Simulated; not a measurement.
```xyz
9
Lattice="4.7839 0.0000 0.0000 -2.3920 4.1430 0.0000 0.0000 0.0000 6.5700" Properties=species:S:1:pos:R:3 pbc="T T T"
Ta    2.3920    0.0000    0.0000
Ta    1.1960    2.0715    4.3800
Ta   -1.1960    2.0715    2.1900
Si    0.0000    1.3172    0.0000
Si    3.6432    0.6586    4.3800
Si    1.2512    3.4844    2.1900
Si    2.3920    2.8258    0.0000
Si   -1.2512    3.4844    4.3800
Si    1.1407    0.6586    2.1900
```

Space group P6_422; the calculation finds a residual pressure of about 2 GPa at this fixed cell. Spin-orbit coupling, left out here, splits and shifts the levels of such heavy elements, by tenths of an eV up to several eV.

The calculation used DFT PBE, scalar-relativistic, plane waves, PAW.

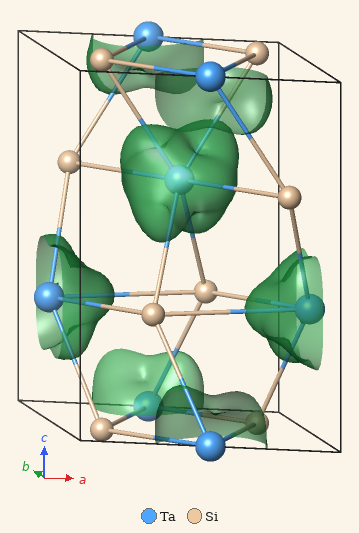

TaSi2. Density of the Kohn–Sham states from −1.2 to 0.0 eV about the Fermi level (the filled states just under the Fermi level), scaled to one electron a cell: green surface at 0.015 1/Å³, in the conventional cell seen slightly off an axis.

The plotted fields are those of the smooth pseudo-waves, so they aren't physical inside the PAW spheres.

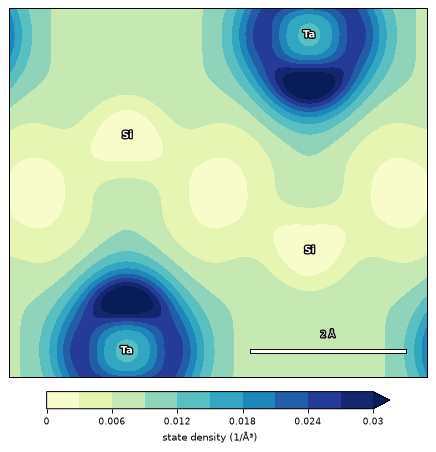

Second picture: a map on the (001) plane of the conventional cell.

**Describe these states.**

Löwdin projections on the PAW files' atomic orbitals give Ta 5d (70 %) and Si 3p (25 %).
In space (atomic cells sized by Bader volumes) the density divides as Ta about 55 % and Si about 45 %.

The run took 20 s on 2 threads of AMD EPYC 7R43 64-Core Processor (Zen 3) (shared host), peak memory 0.6 GiB.
